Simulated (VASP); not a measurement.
HfO2: geometry relaxation (part 2 of 4)

HfO2 (P2₁/c, 12 atoms in the cell); Kohn-Sham DFT of a periodic cell, PBE with D3(BJ), VASP PAW PBE potentials, recommended, no spin polarisation (VASP 6.6.1); cutoff 600 eV, 4×4×4 k-mesh, Gaussian smearing of 0.02 eV. The structure derives from an entry of the Crystallography Open Database.

Geometry of the input (Å; fractional positions):
```
5.1180  0.0000  0.0000
0.0000  5.1857  0.0000
-0.8587  0.0000  5.2139
Hf 0.2755  0.4603  0.7080
Hf 0.7245  0.9603  0.7920
Hf 0.7245  0.5397  0.2920
Hf 0.2755  0.0397  0.2080
O  0.0742  0.1684  0.8467
O  0.9258  0.6684  0.6533
O  0.9258  0.8316  0.1533
O  0.0742  0.3316  0.3467
O  0.4487  0.7419  0.9801
O  0.5513  0.2419  0.5199
O  0.5513  0.2581  0.0199
O  0.4487  0.7581  0.4801
```

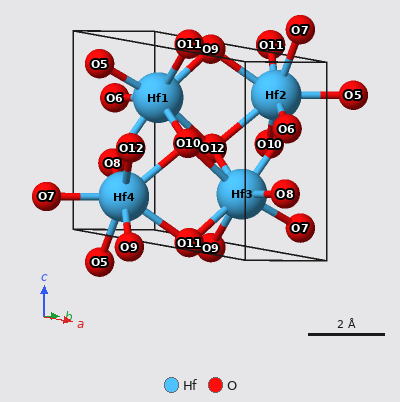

Fig. 1: The starting structure (ball-and-stick view of the cell of the calculation, seen at an oblique angle; bonded neighbours outside the cell are drawn too; atoms are numbered from 1 in the order of the input). An atom can appear more than once, as a periodic image.

### Parts of OUTCAR, continued
```
  volume of cell :     138.3782

  direct lattice vectors                    reciprocal lattice vectors
     5.118000000  0.000000000  0.000000000     0.195388824  0.000000000  0.032178259
     0.000000000  5.185700000  0.000000000     0.000000000  0.192837997  0.000000000
    -0.858663060  0.000000000  5.213867141     0.000000000  0.000000000  0.191796218

  length of vectors
     5.118000000  5.185700000  5.284100000     0.198020789  0.192837997  0.191796218

  position of ions in fractional coordinates (direct lattice)
     0.275500000  0.460300000  0.708000000
     0.724500000  0.960300000  0.792000000
     0.724500000  0.539700000  0.292000000
     0.275500000  0.039700000  0.208000000
     0.074200000  0.168400000  0.846700000
     0.925800000  0.668400000  0.653300000
     0.925800000  0.831600000  0.153300000
     0.074200000  0.331600000  0.346700000
     0.448700000  0.741900000  0.980100000
     0.551300000  0.241900000  0.519900000
     0.551300000  0.258100000  0.019900000
     0.448700000  0.758100000  0.480100000

  ion indices of the primitive-cell ions
   primitive index   ion index
                 1           1
                 2           2
                 3           3
                 4           4
                 5           5
                 6           6
                 7           7
                 8           8
                 9           9
                10          10
                11          11
                12          12

----------------------------------------------------------------------------------------

 KPOINTS: regular mesh

Automatic generation of k-mesh.
 Grid dimensions read from file:
 generate k-points for:    4    4    4

 Generating k-lattice:

  Cartesian coordinates                     Fractional coordinates (reciprocal lattice)
     0.048847206  0.000000000  0.008044565     0.250000000  0.000000000  0.000000000
     0.000000000  0.048209499  0.000000000     0.000000000  0.250000000  0.000000000
     0.000000000  0.000000000  0.047949055     0.000000000  0.000000000  0.250000000

  Length of vectors
     0.049505197  0.048209499  0.047949055

  Shift w.r.t. Gamma in fractional coordinates (k-lattice)
     0.000000000  0.000000000  0.000000000

 Subroutine IBZKPT returns following result:
 ===========================================

 Found     30 irreducible k-points:

 Following reciprocal coordinates:
            Coordinates               Weight
  0.000000  0.000000  0.000000      1.000000
  0.250000  0.000000  0.000000      2.000000
  0.500000  0.000000  0.000000      1.000000
  0.000000  0.250000  0.000000      2.000000
  0.250000  0.250000  0.000000      4.000000
  0.500000  0.250000  0.000000      2.000000
  0.000000  0.500000  0.000000      1.000000
  0.250000  0.500000  0.000000      2.000000
  0.500000  0.500000  0.000000      1.000000
  0.000000  0.000000  0.250000      2.000000
  0.250000  0.000000  0.250000      2.000000
  0.500000  0.000000  0.250000      2.000000
 -0.250000  0.000000  0.250000      2.000000
  0.000000  0.250000  0.250000      4.000000
  0.250000  0.250000  0.250000      4.000000
  0.500000  0.250000  0.250000      4.000000
 -0.250000  0.250000  0.250000      4.000000
  0.000000  0.500000  0.250000      2.000000
  0.250000  0.500000  0.250000      2.000000
  0.500000  0.500000  0.250000      2.000000
 -0.250000  0.500000  0.250000      2.000000
  0.000000  0.000000  0.500000      1.000000
  0.250000  0.000000  0.500000      2.000000
  0.500000  0.000000  0.500000      1.000000
 [... further k-points ...]
   k-points           NKPTS =     30   k-points in BZ     NKDIM =     30   number of bands    NBANDS=     52
   number of dos      NEDOS =    301   number of ions     NIONS =     12
   total plane-waves  NPLWV =  74088
   dimension x,y,z NGX =    42 NGY =   42 NGZ =   42
   dimension x,y,z NGXF=    84 NGYF=   84 NGZF=   84
   ions per type =               4   8
   NGX,Y,Z   is equivalent  to a cutoff of  13.64, 13.46, 13.21 a.u.
   NGXF,Y,Z  is equivalent  to a cutoff of  27.29, 26.93, 26.43 a.u.
 SYSTEM =  unknown system
   PREC   = accura    normal or accurate (medium, high low for compatibility)
   ISTART =      0    job   : 0-new  1-cont  2-samecut
   ICHARG =      2    charge: 1-file 2-atom 10-const
   ISPIN  =      1    spin polarized calculation?
   LNONCOLLINEAR =      F non collinear calculations
   LSORBIT =      F    spin-orbit coupling
   LASPH  =      T    aspherical Exc in radial PAW
   ENCUT  =  600.0 eV  44.10 Ry    6.64 a.u.  10.22 10.36 10.55*2*pi/ulx,y,z
   NELM   =     80;   NELMIN=  2; NELMDL= -5     # of ELM steps
   EDIFF  = 0.1E-05   stopping-criterion for ELM
   LREAL  =      F    real-space projection
   EDIFFG = -.1E-01   stopping-criterion for IOM
   NSW    =     40    number of steps for IOM
   IBRION =      2    ionic relax: 0-MD 1-quasi-New 2-CG
   NFREE  =      1    steps in history (QN), initial steepest desc. (CG)
   ISIF   =      3    stress and relaxation
   ISYM   =      2    0-nonsym 1-usesym 2-fastsym
   POTIM  = 0.5000    time-step for ionic-motion
   TEBEG  =    0.0;   TEEND  =   0.0 temperature during run
   PSTRESS=    0.0 pullay stress
   NELECT =      88.0000    total number of electrons
   NUPDOWN=      -1.0000    fix difference up-down
   EMIN   =  10.00;   EMAX   =-10.00  energy-range for DOS
   EFERMI =   0.00;   METHOD = LEGACY
   ISMEAR =     0;   SIGMA  =   0.02  broadening in eV -4-tet -1-fermi 0-gaus
   EFERMI_NEDOS =   21; number of points for ismear=-14 and -15
   IALGO  =     68    algorithm
   IMIX   =      4    mixing-type and parameters
     AMIX     =   0.40;   BMIX     =  1.00
     AMIX_MAG =   1.60;   BMIX_MAG =  1.00
  volume/ion in A,a.u.               =      11.53        77.82
  Fermi-wavevector in a.u.,A,eV,Ry     =   1.407818  2.660390 26.966087  1.981952
  Thomas-Fermi vector in A             =   2.530039
   LORBIT       =      0    0 simple, 1 ext, 2 COOP (PROOUT), +10 PAW based schemes
   GGA     = PE    functional components
   LHFCALC =     F    Hartree Fock is set to
   AEXX    =    0.0000 exact exchange contribution
   IVDW    =    12    specifies the selected vdW correction
   LEPSILON=     F    determine dielectric tensor
   LRPA    =     F    only Hartree local field effects (RPA)
 conjugate gradient relaxation of ions
 non-spin polarized calculation
 RMM-DIIS sequential band-by-band and
 Gauss-broadening in eV      SIGMA  =   0.02
  energy-cutoff  :      600.00
  volume of cell :      138.38
 maximum number of plane-waves:      4636
 NGX is ok and might be reduce to    42
   NGX = 21   NGY = 21   NGZ = 21

--------------------------------------- Ionic step        1  -------------------------------------------

 number of electron      88.0000002 magnetization

 Free energy of the ion-electron system (eV)
  ---------------------------------------------------
  ext. energy  EPLUGINS =         0.00000000
  ---------------------------------------------------
  free energy    TOTEN  =      -122.05058310 eV

  energy without entropy =     -122.05058310  energy(sigma->0) =     -122.05058310

------------------------ aborting loop because EDIFF is reached ----------------------------------------

 Edisp (eV)   -2.70899

 E8    (eV) :    -1.1846

  FORCE on cell =-STRESS in cart. coord.  units (eV):
  Direction    XX          YY          ZZ          XY          YZ          ZX
  --------------------------------------------------------------------------------------
  -------------------------------------------------------------------------------------
  Total      -0.71366    -1.34698    -0.20091     0.00000     0.00000     0.21495
  in kB      -8.26294   -15.59568    -2.32615     0.00000     0.00000     2.48879
  external pressure =       -8.73 kB  Pullay stress =        0.00 kB

 VOLUME and BASIS-vectors are now :
 -----------------------------------------------------------------------------
  energy-cutoff  :      600.00
  volume of cell :      138.38
      direct lattice vectors                 reciprocal lattice vectors
     5.118000000  0.000000000  0.000000000     0.195388824  0.000000000  0.032178259
     0.000000000  5.185700000  0.000000000     0.000000000  0.192837997  0.000000000
    -0.858663060  0.000000000  5.213867141     0.000000000  0.000000000  0.191796218

 POSITION                                       TOTAL-FORCE (eV/Angst)
 -----------------------------------------------------------------------------------
      0.80208      2.38698      3.69142         0.153739     -0.022618      0.028545
      3.02793      4.97983      4.12938        -0.153739     -0.022618     -0.028545
      3.45726      2.79872      1.52245        -0.153739      0.022618     -0.028545
      1.23141      0.20587      1.08448         0.153739      0.022618      0.028545
     -0.34727      0.87327      4.41458        -0.406026     -0.178304     -0.119990
      4.17728      3.46612      3.40622         0.406026     -0.178304      0.119990
      4.60661      4.31243      0.79929         0.406026      0.178304      0.119990
      0.08206      1.71958      1.80765        -0.406026      0.178304     -0.119990
      1.45487      3.84727      5.11011        -0.116922      0.029728     -0.080249
      2.37513      1.25442      2.71069         0.116922      0.029728      0.080249
      2.80447      1.33843      0.10376         0.116922     -0.029728      0.080249
      1.88420      3.93128      2.50318        -0.116922     -0.029728     -0.080249
 -----------------------------------------------------------------------------------
    total drift:                                0.000000     -0.000000      0.000000

  FREE ENERGIE OF THE ION-ELECTRON SYSTEM (eV)
  ---------------------------------------------------
  free  energy   TOTEN  =      -124.7595713048 eV

  energy  without entropy=     -124.7595713048  energy(sigma->0) =     -124.75957130

--------------------------------------- Ionic step        2  -------------------------------------------

 number of electron      87.9999990 magnetization

------------------------ aborting loop because EDIFF is reached ----------------------------------------

 Edisp (eV)   -2.73505

 E8    (eV) :    -1.1961

  FORCE on cell =-STRESS in cart. coord.  units (eV):
  Direction    XX          YY          ZZ          XY          YZ          ZX
  --------------------------------------------------------------------------------------
  -------------------------------------------------------------------------------------
  Total       0.39122     1.22220     0.85163     0.00000     0.00000    -0.32988
  in kB       4.57112    14.28048     9.95068     0.00000     0.00000    -3.85443
  external pressure =        9.60 kB  Pullay stress =        0.00 kB

 VOLUME and BASIS-vectors are now :
 -----------------------------------------------------------------------------
  energy-cutoff  :      600.00
  volume of cell :      137.12
      direct lattice vectors                 reciprocal lattice vectors
     5.103316093  0.000000000  0.004422787     0.195923258  0.000000000  0.032034825
     0.000000000  5.157618597  0.000000000     0.000000000  0.193887931  0.000000000
    -0.851693900  0.000000000  5.208913936    -0.000166355  0.000000000  0.191951399

 POSITION                                       TOTAL-FORCE (eV/Angst)
 -----------------------------------------------------------------------------------
      0.81036      2.37297      3.69051        -0.162838     -0.152381     -0.032780
      3.01541      4.95178      4.12728         0.162838     -0.152381      0.032780
      3.44126      2.78465      1.52282         0.162838      0.152381      0.032780
      1.23621      0.20584      1.08605        -0.162838      0.152381     -0.032780
     -0.36200      0.85999      4.40491         0.036094      0.065634     -0.089276
      4.18777      3.43880      3.41288        -0.036094      0.065634      0.089276
      4.61362      4.29763      0.80842        -0.036094     -0.065634      0.089276
      0.06385      1.71882      1.80046         0.036094     -0.065634     -0.089276
      1.44948      3.82786      5.10337        -0.013262      0.033736      0.014851
      2.37629      1.24905      2.71443         0.013262      0.033736     -0.014851
      2.80214      1.32975      0.10997         0.013262     -0.033736     -0.014851
      1.87533      3.90856      2.49891        -0.013262     -0.033736      0.014851
 -----------------------------------------------------------------------------------
    total drift:                                0.000000     -0.000000      0.000000

  FREE ENERGIE OF THE ION-ELECTRON SYSTEM (eV)
  ---------------------------------------------------
  free  energy   TOTEN  =      -124.7815489598 eV

  energy  without entropy=     -124.7815489598  energy(sigma->0) =     -124.78154896

--------------------------------------- Ionic step        3  -------------------------------------------

 number of electron      87.9999991 magnetization

------------------------ aborting loop because EDIFF is reached ----------------------------------------

 Edisp (eV)   -2.72957

 E8    (eV) :    -1.1937

  FORCE on cell =-STRESS in cart. coord.  units (eV):
  Direction    XX          YY          ZZ          XY          YZ          ZX
  --------------------------------------------------------------------------------------
  -------------------------------------------------------------------------------------
  Total       0.12202     0.64309     0.58905     0.00000     0.00000    -0.21308
  in kB       1.42299     7.49968     6.86948     0.00000     0.00000    -2.48491
  external pressure =        5.26 kB  Pullay stress =        0.00 kB

 VOLUME and BASIS-vectors are now :
 -----------------------------------------------------------------------------
  energy-cutoff  :      600.00
  volume of cell :      137.39
      direct lattice vectors                 reciprocal lattice vectors
     5.106388084  0.000000000  0.003497505     0.195811175  0.000000000  0.032064928
     0.000000000  5.163493452  0.000000000     0.000000000  0.193667332  0.000000000
    -0.853151904  0.000000000  5.209950186    -0.000131450  0.000000000  0.191918889

 POSITION                                       TOTAL-FORCE (eV/Angst)
 -----------------------------------------------------------------------------------
      0.80863      2.37590      3.69070        -0.097640     -0.124383     -0.020678
      3.01803      4.95764      4.12772         0.097640     -0.124383      0.020678
      3.44461      2.78760      1.52275         0.097640      0.124383      0.020678
      1.23520      0.20585      1.08573        -0.097640      0.124383     -0.020678
     -0.35892      0.86277      4.40694        -0.057527      0.013823     -0.095674
      4.18558      3.44452      3.41149         0.057527      0.013823      0.095674
      4.61215      4.30072      0.80651         0.057527     -0.013823      0.095674
      0.06766      1.71898      1.80196        -0.057527     -0.013823     -0.095674
      1.45061      3.83192      5.10478        -0.034403      0.033186     -0.005383
      2.37605      1.25018      2.71364         0.034403      0.033186      0.005383
      2.80262      1.33157      0.10867         0.034403     -0.033186      0.005383
      1.87719      3.91332      2.49980        -0.034403     -0.033186     -0.005383
 -----------------------------------------------------------------------------------
    total drift:                                0.000000     -0.000000      0.000000

  FREE ENERGIE OF THE ION-ELECTRON SYSTEM (eV)
  ---------------------------------------------------
  free  energy   TOTEN  =      -124.7831877692 eV

  energy  without entropy=     -124.7831877692  energy(sigma->0) =     -124.78318777

[... ionic steps 4 to 10 ...]

--------------------------------------- Ionic step       11  -------------------------------------------

 number of electron      87.9999992 magnetization

------------------------ aborting loop because EDIFF is reached ----------------------------------------

 Edisp (eV)   -2.72373
```

The PBE+D3(BJ) cell relaxation behind this (12 atoms in its input) took 8.6 min on 4 MPI ranks of Intel Xeon Platinum 8488C (Sapphire Rapids). Command: `mpirun -np 4 vasp_std > vasp.out`. The host was shared with other jobs, which can slow a run.
